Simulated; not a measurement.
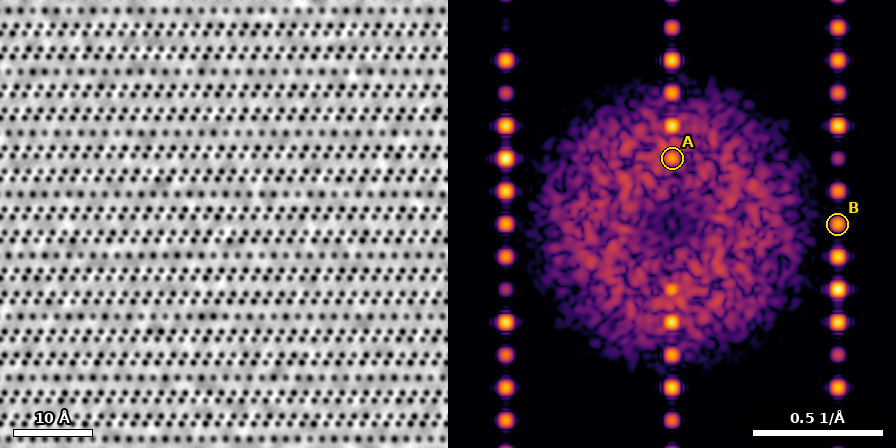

Phase-contrast TEM-like image of a crystal. Simulated in the weak-phase-object approximation with neutral-atom potentials: 300 kV, Cs = 20 µm, defocus −75 Å (negative is underfocus), defocus spread 12 Å, aperture 1.36 1/Å. The speckle of an amorphous layer was added.

The right panel is the modulus of the image's Fourier transform on a logarithmic scale.

Which lattice spacings do the marked spots stand for, and what angle do A and B enclose?

A: 3.9 Å, B: 1.6 Å; A and B enclose about 90°.

The crystal is SrCd2Sb2 (P-3m1, No. 164) along [310]; the spots are (0 0 -2) and (1 -3 0). Structure: the end point of a relaxation with DFT, PAW plane waves, pbe.

Timing: the run behind this (5 atoms in its input) took 62 s of wall time on 2 threads (processor not recorded). The program was a development build.
